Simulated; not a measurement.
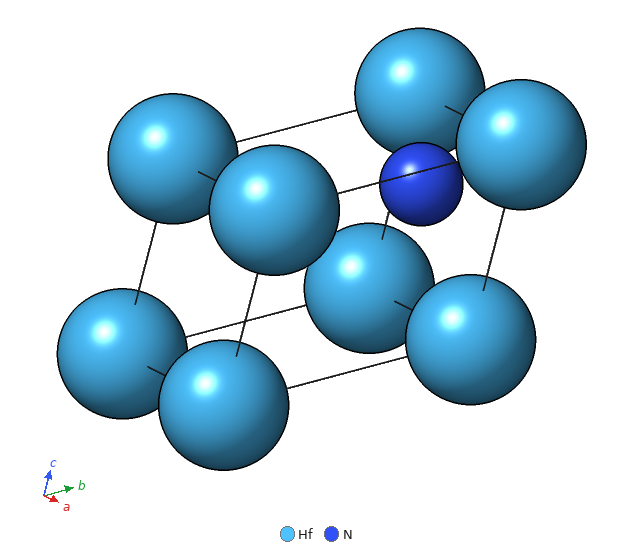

We look at a spheres-only model of the crystal slightly off an axis. Lines trace the edges of the simulation cell.

The input file of the run:
```yaml
crystal:
  lattice:
    - [0.0, 2.454822, 2.454822]
    - [2.454822, 0.0, 2.454822]
    - [2.454822, 2.454822, 0.0]
  atoms:
    - { symbol: Hf, position: [0.0, 0.0, 0.0] }
    - { symbol: "N", position: [0.6573938279, 0.780868724, 0.780868724] }
basis:
  ecutwfc: 420
kpoints:
  mp_grid: { grid: [16, 16, 16] }
hamiltonian:
  xc: pbesol
scf:
  occupations: { method: gaussian, width: 0.15 }
output:
  forces: true
  stress: true
  eigenvalues: true
  write_density: true
  write_potential: true
  elf: true
  volumetric_format: npy
```
Run as:
```sh
dft run input.yaml --threads 1 --pin off --max-ram 2560MiB --backend cpu --events-out ev --progress --plain --runs-dir out
```

Level of theory: DFT PBEsol, scalar-relativistic, plane waves, PAW. Settings were a 420 eV plane-wave basis, k-point mesh 16×16×16, Gaussian smearing of 0.15 eV, no spin polarisation.

Question: Does it come out as a metal, or with a gap?

Answer: No gap: in this calculation bands cross the Fermi level.

Question: Would the cell expand or shrink if it could?

Answer: The computed pressure is 4.0 GPa (compressed: it would expand). The stress isn't hydrostatic: its largest component is 13.4 GPa in size.

The initial geometry was a structure listed in the Materials Project. The cell was then strained or its atoms displaced on purpose. It went into a calculation with the program.

At this level of theory the run's own cell isn't at rest (compressed, at 4 GPa and force components up to 2.8 eV/Å), so its distances can differ from those at equilibrium, the more so the softer the solid.

Run time: the PBEsol single point behind this (2 atoms in its input) needed 33 s (wall time) on one thread of Arm Neoverse V1, with a peak memory of 0.5 GiB. The host was shared, so the time is rough. The program was a development build.
